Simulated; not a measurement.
## Run report: TaSi2, geometry relaxation (part 1 of 2)

TaSi2 (slab, 15 atoms in the cell), computed with DFT PBE, scalar-relativistic, plane waves, PAW, no spin polarisation.

The structure derives from an entry of the Crystallography Open Database. The input holds or restrains some coordinates. It belongs to a series of runs on one base structure; here: clean surface, atoms relaxed.

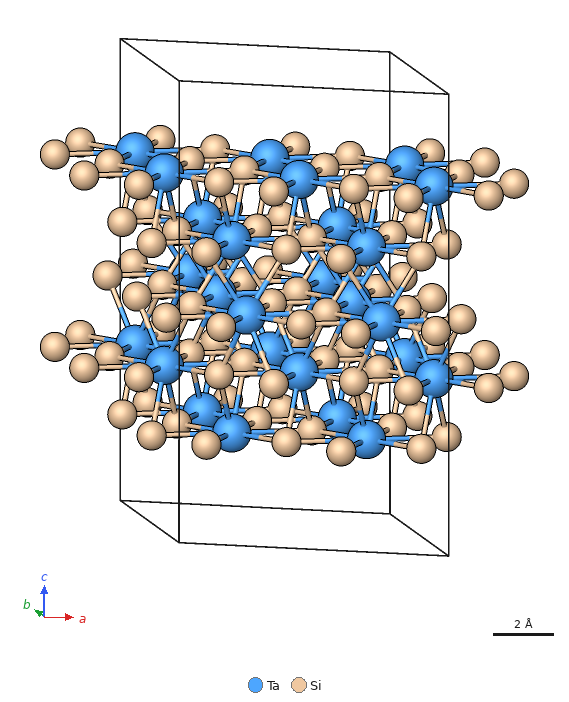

Fig. 1: The input geometry (ball-and-stick view of the 2 × 2 repeat of the cell, with the vacuum cut short, seen slightly off an axis; bonded neighbours outside the cell are drawn too). An atom can appear more than once, as a periodic image.

## Key numbers

| quantity | value |
| --- | --- |
| outcome | converged under the restraints of the input |
| electrons treated | 105 |
| free energy | −56020.6289 eV |
| work function, top face | 4.19 eV |
| work function, bottom face | 4.03 eV |
| Fermi energy | 3.270 eV |
| gap on the k-point mesh | none (metallic) |
| final volume | 568.92 Å³ |
| work function (upper face) | 4.19 eV |
| largest force (length of the vector) at the end, held atoms and coordinates included | 0.960 eV/Å |
| hardware | 2 threads of AMD EPYC (Zen 5), 64 GiB of memory available, shared host |
| wall time | 67 s (CPU time 2.2 min) |
| peak memory | 1.2 GiB |

## Remarks

Spin–orbit coupling is left out, which matters for Ta.

## Input
```yaml
crystal:
  lattice:
    - [4.77999938, 0.0, 0.0]
    - [-2.38999969, 4.13960089, 0.0]
    - [0.0, 0.0, 28.7520002662]
  atoms:
    - { symbol: Ta, position: [0.5, 0.5, 0.3478018888] }
    - { symbol: Si, position: [0.16665, 0.83335, 0.3478018888] }
    - { symbol: Si, position: [0.83335, 0.16665, 0.3478018888] }
    - { symbol: Ta, position: [0.0, 0.5, 0.4239009444] }
    - { symbol: Si, position: [0.6667, 0.83335, 0.4239009444] }
    - { symbol: Si, position: [0.3333, 0.16665, 0.4239009444] }
    - { symbol: Ta, position: [0.5, 0.0, 0.5] }
    - { symbol: Si, position: [0.83335, 0.6667, 0.5] }
    - { symbol: Si, position: [0.16665, 0.3333, 0.5] }
    - { symbol: Ta, position: [0.5, 0.5, 0.5760990556] }
    - { symbol: Si, position: [0.16665, 0.83335, 0.5760990556] }
    - { symbol: Si, position: [0.83335, 0.16665, 0.5760990556] }
    - { symbol: Ta, position: [0.0, 0.5, 0.6521981112] }
    - { symbol: Si, position: [0.6667, 0.83335, 0.6521981112] }
    - { symbol: Si, position: [0.3333, 0.16665, 0.6521981112] }
basis:
  ecutwfc: 420.0
  fft_grid_basis: typed
kpoints:
  mp_grid: { grid: [6, 6, 1] }
hamiltonian:
  xc: pbe
  pseudopotentials: { kind: paw }
scf:
  occupations: { method: gaussian, width: 0.1 }
output:
  forces: true
  eigenvalues: true
efield:
  axis: 3
  dipole_correction: true
  ramp_width: 0.04
relax:
  adjacent_minimum: "off"
  f_tol: 0.04
  max_steps: 40
  constraints: [{ sites: [0, 1, 2, 3, 4, 5] }]
```

Launched with:
```bash
dft run input.yaml --threads 2 --pin off --max-ram 4423MiB --backend cpu --events-out ev --progress --plain --runs-dir out
```

## Output
```
Engine: dft, x86_64-unknown-linux-gnu
Pseudopotentials: kind: paw
Pseudopotential: Ta, paw, valence charge 13, recommended cutoff 420 eV (normal), Ta.paw
Pseudopotential: Si, paw, valence charge 4, recommended cutoff 420 eV (normal), Si.paw
Functional definition: PBE
  parameter kappa = 0.804
  parameter beta = 0.06672455060314922
  exchange = pbe_x(kappa = kappa, mu = beta*pi^2/3)
  correlation = pbe_c(beta = beta)
Crystal: 15 atoms, lattice volume = 568.924 Å³
Basis set: ecut = 420 eV, 10963 PW (Γ), exchange–correlation on 64×64×400 points (8 copies of the dense FFT grid, shifted against one another)
Bands: 68, of which v1, the nominal top of the filled ones, is band 53 counted from 1 (52 counted from 0)
Symmetry: 2 space group operations
k-points: 20 of 36
Non-local potential: Ta, projectors of the file, l = 0: 3, l = 1: 2, l = 2: 2, l = 3: 1
Non-local potential: Si, projectors of the file, l = 0: 2, l = 1: 2, l = 2: 2
PAW form: soft (Blöchl's): semilocal exchange-correlation on the pseudo side does not see the compensation charge
PAW one-centre angular grid: Ta, 590 points (default); XC on 64 Gauss nodes
PAW one-centre angular grid: Si, 110 points (default); XC on 64 Gauss nodes
Initial density: superposition of atomic densities (neutral atoms: chi_scale 0, normalization atom), corrected by the library's trained network
Initial wavefunctions: pseudopotential atomic-orbital guess
Functional: x = pbe(κ = 0.804, μ = 0.2195149727645171), c = pbe(β = 0.06672455060314922)
SCF iter   1: F=—  HF=-56020.430181 eV  |F-HF|=—  |Δ(HF+E_count)|=         —  Δρ=4.12e-3  dr2=9.16e-1  ethr=1.77e-3  p=-0.000 e·Å  D=-6.72e-14 V/Å  ΔV_dip=0.00 eV  dr2_dipole=1.44e-12  V_vac-E_F(+/−)=4.15/4.15 eV  ⟨swp⟩=11.1  Hψ=8316  notcnv=0  defer=3
efield: sawtooth ramp at fractional position 0.9800 (placed from the atoms, in the widest stretch of the axis that holds none; the zero of the levels goes with the place), width 0.0400; the density the first Hamiltonian is built on has a dipole p = -0.000 e·Å; the dipole correction subtracts the counter field D = -6.72e-14 V/Å, which shifts the + side's vacuum level by +0.00 eV against the − side's; the planar-averaged density in the ramp window peaks in size at 8.0e-7 e/Å³
preconditioner: auto → LDOS  [metal: Δε(μ)=0.009 eV  Ē_g=6.612 eV  σ=0.100 eV  W_gap=0.05  n_scr=96 (ndim 8)  ℏωp=12.6 eV  f_vac=0.545  D(μ)=11.24/eV (n_scr^D=82)  β→1.0]
SCF iter   2: F=—  HF=-56020.392554 eV  |F-HF|=—  |Δ(HF+E_count)|=   3.76e-2  Δρ=1.62e-3  dr2=2.19e-2  ethr=8.73e-4  p=-0.000 e·Å  D=-1.12e-6 V/Å  ΔV_dip=0.00 eV  dr2_dipole=3.39e-9  V_vac-E_F(+/−)=4.05/4.05 eV  ⟨swp⟩=2.0  Hψ=1672  notcnv=0  defer=81
SCF iter   3: F=—  HF=-56020.393406 eV  |F-HF|=—  |Δ(HF+E_count)|=   8.52e-4  Δρ=6.87e-4  dr2=5.83e-3  ethr=2.08e-5  p=-0.000 e·Å  D=-3.70e-6 V/Å  ΔV_dip=0.00 eV  dr2_dipole=2.07e-9  V_vac-E_F(+/−)=4.06/4.06 eV  ⟨swp⟩=3.4  Hψ=2709  notcnv=0  defer=81
SCF iter   4: F=—  HF=-56020.392114 eV  |F-HF|=—  |Δ(HF+E_count)|=   1.29e-3  Δρ=1.18e-4  dr2=8.80e-5  ethr=5.55e-6  p=-0.000 e·Å  D=-1.86e-6 V/Å  ΔV_dip=0.00 eV  dr2_dipole=7.53e-10  V_vac-E_F(+/−)=4.05/4.05 eV  ⟨swp⟩=2.1  Hψ=1843  notcnv=0  defer=71
iter 5 did not close the SCF: its close was put off for the readings that it lacked (scf_convergence_deferred on its scf_iter line)
SCF iter   5: F=-56020.392186 eV  HF=-56020.392187 eV  |F-HF|=8.18e-7  |Δ(HF+E_count)|=   7.26e-5  Δρ=4.75e-5  dr2=2.39e-5  ethr=8.38e-8  p=-0.000 e·Å  D=-5.34e-7 V/Å  ΔV_dip=0.00 eV  dr2_dipole=1.33e-11  V_vac-E_F(+/−)=4.05/4.05 eV  ⟨swp⟩=2.9  Hψ=2637  notcnv=0  defer=67
SCF iter   6: F=-56020.392195 eV  HF=-56020.392196 eV  |F-HF|=9.96e-7  |Δ(HF+E_count)|=   9.39e-6  Δρ=1.71e-5  dr2=3.71e-6  ethr=2.27e-8  p=-0.000 e·Å  D=-7.50e-8 V/Å  ΔV_dip=0.00 eV  dr2_dipole=7.12e-12  V_vac-E_F(+/−)=4.05/4.05 eV  ⟨swp⟩=17.7  Hψ=8332  notcnv=0
SCF 1 converged in 6 iterations: F = -56020.392195 eV  dr2 = 3.71e-6
  greatest PAW one-centre occupation: 1.000 electrons in one spin orbital (limit 2), on the Ta atom at site 6 (counted from 0), in its partial waves of l = 0
relax step   1: F+E_penalty+E_count = -56020.39219496 eV  Δ(F+E_penalty+E_count) = +0.000e0 eV  max|allowed force component| = 9.449e-1 eV/Å  Δτ_max = 0.0000 Å  (6 SCF iters, dr2 threshold 4.00e-5 eV, accepted)
Initial density: handed on by an earlier stage of this run
Initial wavefunctions: those handed on with the density
SCF iter   1: F=—  HF=-56020.725563 eV  |F-HF|=—  |Δ(HF+E_count)|=         —  Δρ=7.06e-3  dr2=5.22e0  ethr=3.10e-3  p=0.000 e·Å  D=6.56e-7 V/Å  ΔV_dip=-0.00 eV  dr2_dipole=2.32e0  V_vac-E_F(+/−)=4.12/4.12 eV  ⟨swp⟩=4.2  Hψ=3290  notcnv=0  defer=116
efield: sawtooth ramp at fractional position 0.9800 (handed on by an earlier solve), width 0.0400; the density the first Hamiltonian is built on has a dipole p = 0.000 e·Å; the dipole correction subtracts the counter field D = 6.56e-7 V/Å, which shifts the + side's vacuum level by -0.00 eV against the − side's; the planar-averaged density in the ramp window peaks in size at 2.8e-6 e/Å³
preconditioner: auto → LDOS  [metal: Δε(μ)=0.029 eV  Ē_g=6.578 eV  σ=0.100 eV  W_gap=0.16  n_scr=96 (ndim 8)  ℏωp=12.6 eV  f_vac=0.542  D(μ)=9.48/eV (n_scr^D=56)  β→1.0]
SCF iter   2: F=—  HF=-56020.618141 eV  |F-HF|=—  |Δ(HF+E_count)|=   1.07e-1  Δρ=2.64e-3  dr2=1.51e-1  ethr=3.10e-3  p=-0.025 e·Å  D=-7.88e-3 V/Å  ΔV_dip=0.23 eV  dr2_dipole=2.67e-2  V_vac-E_F(+/−)=4.27/4.04 eV  ⟨swp⟩=1.4  Hψ=1591  notcnv=0  defer=133
SCF iter   3: F=—  HF=-56020.593183 eV  |F-HF|=—  |Δ(HF+E_count)|=   2.50e-2  Δρ=1.01e-3  dr2=3.60e-2  ethr=1.44e-4  p=-0.024 e·Å  D=-7.53e-3 V/Å  ΔV_dip=0.22 eV  dr2_dipole=9.57e-3  V_vac-E_F(+/−)=4.28/4.06 eV  ⟨swp⟩=3.6  Hψ=2887  notcnv=0  defer=164
SCF iter   4: F=—  HF=-56020.590461 eV  |F-HF|=—  |Δ(HF+E_count)|=   2.72e-3  Δρ=2.49e-4  dr2=2.28e-3  ethr=3.43e-5  p=-0.025 e·Å  D=-8.09e-3 V/Å  ΔV_dip=0.23 eV  dr2_dipole=5.66e-4  V_vac-E_F(+/−)=4.27/4.04 eV  ⟨swp⟩=1.9  Hψ=1881  notcnv=0  defer=159
SCF iter   5: F=—  HF=-56020.590441 eV  |F-HF|=—  |Δ(HF+E_count)|=   1.96e-5  Δρ=7.59e-5  dr2=1.31e-4  ethr=2.17e-6  p=-0.026 e·Å  D=-8.34e-3 V/Å  ΔV_dip=0.24 eV  dr2_dipole=3.69e-6  V_vac-E_F(+/−)=4.28/4.04 eV  ⟨swp⟩=2.0  Hψ=1617  notcnv=0  defer=159
SCF iter   6: F=-56020.590453 eV  HF=-56020.590457 eV  |F-HF|=3.91e-6  |Δ(HF+E_count)|=   1.57e-5  Δρ=2.52e-5  dr2=9.70e-6  ethr=5.32e-8  p=-0.027 e·Å  D=-8.48e-3 V/Å  ΔV_dip=0.24 eV  dr2_dipole=2.48e-7  V_vac-E_F(+/−)=4.28/4.03 eV  ⟨swp⟩=19.6  Hψ=9394  notcnv=0
SCF 2 converged in 6 iterations: F = -56020.590453 eV  dr2 = 9.70e-6
  greatest PAW one-centre occupation: 0.999 electrons in one spin orbital (limit 2), on the Ta atom at site 3 (counted from 0), in its partial waves of l = 0
relax step   2: F+E_penalty+E_count = -56020.59045288 eV  Δ(F+E_penalty+E_count) = -1.983e-1 eV  max|allowed force component| = 8.730e-1 eV/Å  Δτ_max = 0.1845 Å  (6 SCF iters, dr2 threshold 5.58e-5 eV, accepted)
SCF iter   1: F=—  HF=-56020.627507 eV  |F-HF|=—  |Δ(HF+E_count)|=         —  Δρ=1.82e-3  dr2=2.94e-1  ethr=1.95e-3  p=-0.027 e·Å  D=-8.48e-3 V/Å  ΔV_dip=0.24 eV  dr2_dipole=1.29e-1  V_vac-E_F(+/−)=4.26/4.02 eV  ⟨swp⟩=2.5  Hψ=1914  notcnv=0  defer=160
efield: sawtooth ramp at fractional position 0.9800 (handed on by an earlier solve), width 0.0400; the density the first Hamiltonian is built on has a dipole p = -0.027 e·Å; the dipole correction subtracts the counter field D = -8.48e-3 V/Å, which shifts the + side's vacuum level by +0.24 eV against the − side's; the planar-averaged density in the ramp window peaks in size at 1.9e-6 e/Å³
preconditioner: auto → LDOS  [metal: Δε(μ)=0.006 eV  Ē_g=6.563 eV  σ=0.100 eV  W_gap=0.03  n_scr=96 (ndim 8)  ℏωp=12.6 eV  f_vac=0.542  D(μ)=11.92/eV (n_scr^D=82)  β→1.0]
SCF iter   2: F=—  HF=-56020.625761 eV  |F-HF|=—  |Δ(HF+E_count)|=   1.75e-3  Δρ=8.86e-4  dr2=1.86e-2  ethr=2.80e-4  p=-0.020 e·Å  D=-6.36e-3 V/Å  ΔV_dip=0.18 eV  dr2_dipole=3.33e-3  V_vac-E_F(+/−)=4.22/4.04 eV  ⟨swp⟩=1.2  Hψ=1584  notcnv=0  defer=162
SCF iter   3: F=—  HF=-56020.622947 eV  |F-HF|=—  |Δ(HF+E_count)|=   2.81e-3  Δρ=3.12e-4  dr2=1.98e-3  ethr=1.77e-5  p=-0.020 e·Å  D=-6.21e-3 V/Å  ΔV_dip=0.18 eV  dr2_dipole=1.96e-4  V_vac-E_F(+/−)=4.21/4.04 eV  ⟨swp⟩=3.0  Hψ=2253  notcnv=0  defer=162
SCF iter   4: F=—  HF=-56020.622723 eV  |F-HF|=—  |Δ(HF+E_count)|=   2.24e-4  Δρ=9.21e-5  dr2=1.28e-4  ethr=1.88e-6  p=-0.019 e·Å  D=-6.08e-3 V/Å  ΔV_dip=0.17 eV  dr2_dipole=2.04e-7  V_vac-E_F(+/−)=4.21/4.04 eV  ⟨swp⟩=2.0  Hψ=2129  notcnv=0  defer=162
SCF iter   5: F=-56020.622715 eV  HF=-56020.622733 eV  |F-HF|=1.77e-5  |Δ(HF+E_count)|=   9.44e-6  Δρ=4.35e-5  dr2=2.64e-5  ethr=4.54e-8  p=-0.018 e·Å  D=-5.88e-3 V/Å  ΔV_dip=0.17 eV  dr2_dipole=1.50e-6  V_vac-E_F(+/−)=4.20/4.04 eV  ⟨swp⟩=16.4  Hψ=9439  notcnv=0
SCF 3 converged in 5 iterations: F = -56020.622715 eV  dr2 = 2.64e-5
  greatest PAW one-centre occupation: 1.000 electrons in one spin orbital (limit 2), on the Ta atom at site 3 (counted from 0), in its partial waves of l = 0
relax step   3: F+E_penalty+E_count = -56020.62271496 eV  Δ(F+E_penalty+E_count) = -3.226e-2 eV  max|allowed force component| = 1.031e-1 eV/Å  Δτ_max = 0.0544 Å  (5 SCF iters, dr2 threshold 4.76e-5 eV, accepted)
SCF iter   1: F=—  HF=-56020.629196 eV  |F-HF|=—  |Δ(HF+E_count)|=         —  Δρ=1.03e-3  dr2=1.35e-2  ethr=1.18e-3  p=-0.018 e·Å  D=-5.88e-3 V/Å  ΔV_dip=0.17 eV  dr2_dipole=1.00e-4  V_vac-E_F(+/−)=4.21/4.04 eV  ⟨swp⟩=2.0  Hψ=1871  notcnv=0  defer=152
efield: sawtooth ramp at fractional position 0.9800 (handed on by an earlier solve), width 0.0400; the density the first Hamiltonian is built on has a dipole p = -0.018 e·Å; the dipole correction subtracts the counter field D = -5.88e-3 V/Å, which shifts the + side's vacuum level by +0.17 eV against the − side's; the planar-averaged density in the ramp window peaks in size at 1.9e-6 e/Å³
preconditioner: auto → LDOS  [metal: Δε(μ)=0.009 eV  Ē_g=6.568 eV  σ=0.100 eV  W_gap=0.05  n_scr=96 (ndim 8)  ℏωp=12.6 eV  f_vac=0.543  D(μ)=11.50/eV (n_scr^D=82)  β→1.0]
SCF iter   2: F=—  HF=-56020.629239 eV  |F-HF|=—  |Δ(HF+E_count)|=   4.32e-5  Δρ=8.69e-4  dr2=7.95e-3  ethr=1.29e-5  p=-0.018 e·Å  D=-5.73e-3 V/Å  ΔV_dip=0.16 eV  dr2_dipole=1.92e-6  V_vac-E_F(+/−)=4.20/4.03 eV  ⟨swp⟩=3.0  Hψ=2950  notcnv=0  defer=154
SCF iter   3: F=—  HF=-56020.627495 eV  |F-HF|=—  |Δ(HF+E_count)|=   1.74e-3  Δρ=1.27e-4  dr2=2.39e-4  ethr=7.57e-6  p=-0.018 e·Å  D=-5.75e-3 V/Å  ΔV_dip=0.17 eV  dr2_dipole=1.09e-5  V_vac-E_F(+/−)=4.20/4.03 eV  ⟨swp⟩=2.0  Hψ=1847  notcnv=0  defer=154
SCF iter   4: F=—  HF=-56020.627484 eV  |F-HF|=—  |Δ(HF+E_count)|=   1.08e-5  Δρ=3.07e-5  dr2=1.24e-5  ethr=2.27e-7  p=-0.018 e·Å  D=-5.73e-3 V/Å  ΔV_dip=0.16 eV  dr2_dipole=2.88e-7  V_vac-E_F(+/−)=4.20/4.03 eV  ⟨swp⟩=2.8  Hψ=2082  notcnv=0  defer=154
SCF iter   5: F=—  HF=-56020.627424 eV  |F-HF|=—  |Δ(HF+E_count)|=   6.00e-5  Δρ=1.17e-5  dr2=2.30e-6  ethr=1.19e-8  p=-0.018 e·Å  D=-5.71e-3 V/Å  ΔV_dip=0.16 eV  dr2_dipole=5.56e-7  V_vac-E_F(+/−)=4.20/4.03 eV  ⟨swp⟩=2.0  Hψ=1892  notcnv=0  defer=154
SCF iter   6: F=—  HF=-56020.627425 eV  |F-HF|=—  |Δ(HF+E_count)|=   9.19e-7  Δρ=5.10e-6  dr2=3.33e-7  ethr=2.20e-9  p=-0.018 e·Å  D=-5.71e-3 V/Å  ΔV_dip=0.16 eV  dr2_dipole=9.13e-9  V_vac-E_F(+/−)=4.20/4.03 eV  ⟨swp⟩=2.0  Hψ=1807  notcnv=0  defer=154
SCF iter   7: F=-56020.627425 eV  HF=-56020.627425 eV  |F-HF|=2.09e-8  |Δ(HF+E_count)|=   2.59e-7  Δρ=1.45e-6  dr2=3.06e-8  ethr=9.52e-11  p=-0.018 e·Å  D=-5.71e-3 V/Å  ΔV_dip=0.16 eV  dr2_dipole=3.43e-10  V_vac-E_F(+/−)=4.20/4.03 eV  ⟨swp⟩=16.9  Hψ=8059  notcnv=0
SCF 4 converged in 7 iterations: F = -56020.627425 eV  dr2 = 3.06e-8
relax step   4: F+E_penalty+E_count = -56020.62742496 eV  Δ(F+E_penalty+E_count) = -4.710e-3 eV  max|allowed force component| = 6.485e-2 eV/Å  Δτ_max = 0.0285 Å  (7 SCF iters, accepted)
SCF iter   1: F=—  HF=-56020.630278 eV  |F-HF|=—  |Δ(HF+E_count)|=         —  Δρ=6.46e-4  dr2=5.80e-3  ethr=5.36e-5  p=-0.018 e·Å  D=-5.71e-3 V/Å  ΔV_dip=0.16 eV  dr2_dipole=3.18e-4  V_vac-E_F(+/−)=4.20/4.03 eV  ⟨swp⟩=2.0  Hψ=2416  notcnv=0  defer=108
efield: sawtooth ramp at fractional position 0.9800 (handed on by an earlier solve), width 0.0400; the density the first Hamiltonian is built on has a dipole p = -0.018 e·Å; the dipole correction subtracts the counter field D = -5.71e-3 V/Å, which shifts the + side's vacuum level by +0.16 eV against the − side's; the planar-averaged density in the ramp window peaks in size at 1.7e-6 e/Å³
preconditioner: auto → LDOS  [metal: Δε(μ)=0.017 eV  Ē_g=6.565 eV  σ=0.100 eV  W_gap=0.09  n_scr=96 (ndim 8)  ℏωp=12.6 eV  f_vac=0.542  D(μ)=11.30/eV (n_scr^D=82)  β→1.0]
SCF iter   2: F=—  HF=-56020.629704 eV  |F-HF|=—  |Δ(HF+E_count)|=   5.74e-4  Δρ=5.53e-4  dr2=3.63e-3  ethr=5.53e-6  p=-0.018 e·Å  D=-5.61e-3 V/Å  ΔV_dip=0.16 eV  dr2_dipole=6.42e-5  V_vac-E_F(+/−)=4.19/4.03 eV  ⟨swp⟩=3.0  Hψ=2946  notcnv=0  defer=109
SCF iter   3: F=—  HF=-56020.628922 eV  |F-HF|=—  |Δ(HF+E_count)|=   7.82e-4  Δρ=7.50e-5  dr2=6.76e-5  ethr=3.46e-6  p=-0.017 e·Å  D=-5.52e-3 V/Å  ΔV_dip=0.16 eV  dr2_dipole=1.21e-6  V_vac-E_F(+/−)=4.19/4.03 eV  ⟨swp⟩=2.0  Hψ=1785  notcnv=0  defer=109
SCF iter   4: F=—  HF=-56020.628863 eV  |F-HF|=—  |Δ(HF+E_count)|=   5.87e-5  Δρ=2.23e-5  dr2=7.81e-6  ethr=6.44e-8  p=-0.017 e·Å  D=-5.47e-3 V/Å  ΔV_dip=0.16 eV  dr2_dipole=5.30e-7  V_vac-E_F(+/−)=4.19/4.03 eV  ⟨swp⟩=3.0  Hψ=2358  notcnv=0  defer=109
SCF iter   5: F=—  HF=-56020.628865 eV  |F-HF|=—  |Δ(HF+E_count)|=   2.08e-6  Δρ=1.02e-5  dr2=1.60e-6  ethr=7.44e-9  p=-0.017 e·Å  D=-5.43e-3 V/Å  ΔV_dip=0.16 eV  dr2_dipole=6.70e-12  V_vac-E_F(+/−)=4.19/4.03 eV  ⟨swp⟩=2.1  Hψ=2099  notcnv=0  defer=109
SCF iter   6: F=—  HF=-56020.628865 eV  |F-HF|=—  |Δ(HF+E_count)|=   1.95e-7  Δρ=3.04e-6  dr2=1.55e-7  ethr=1.52e-9  p=-0.017 e·Å  D=-5.42e-3 V/Å  ΔV_dip=0.16 eV  dr2_dipole=1.89e-8  V_vac-E_F(+/−)=4.19/4.03 eV  ⟨swp⟩=3.1  Hψ=2582  notcnv=0  defer=109
SCF iter   7: F=-56020.628865 eV  HF=-56020.628865 eV  |F-HF|=2.72e-8  |Δ(HF+E_count)|=   9.93e-8  Δρ=1.00e-6  dr2=1.02e-8  ethr=9.52e-11  p=-0.017 e·Å  D=-5.42e-3 V/Å  ΔV_dip=0.16 eV  dr2_dipole=3.56e-10  V_vac-E_F(+/−)=4.19/4.03 eV  ⟨swp⟩=15.2  Hψ=7279  notcnv=0
SCF 5 converged in 7 iterations: F = -56020.628865 eV  dr2 = 1.02e-8
relax step   5: F+E_penalty+E_count = -56020.62886542 eV  Δ(F+E_penalty+E_count) = -1.440e-3 eV  max|allowed force component| = 2.815e-2 eV/Å  Δτ_max = 0.0172 Å  (7 SCF iters, accepted)
```

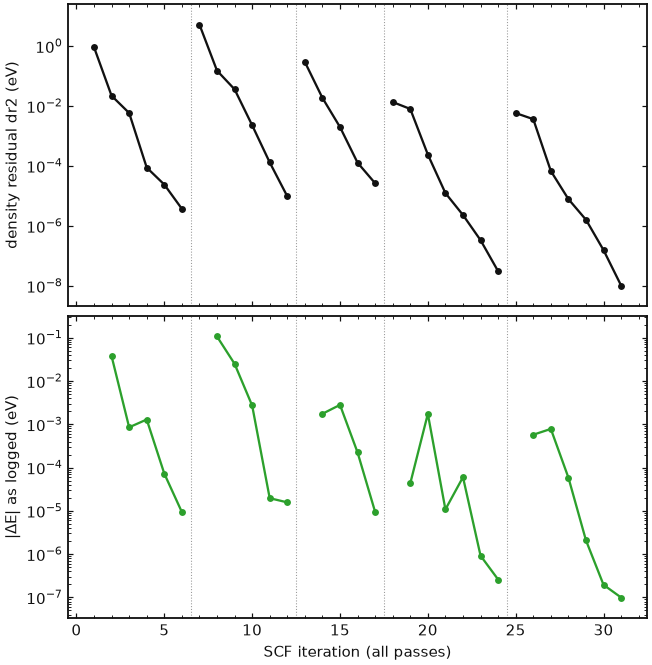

Fig. 2: Convergence of the self-consistent field: density residual dr2 and size of the energy change against the SCF iteration. The dotted lines part the SCF passes of the relaxation: geometry steps, rejected trials and re-solves on a re-selected basis. The 5 passes take 5 to 7 iterations each, 31 in all.
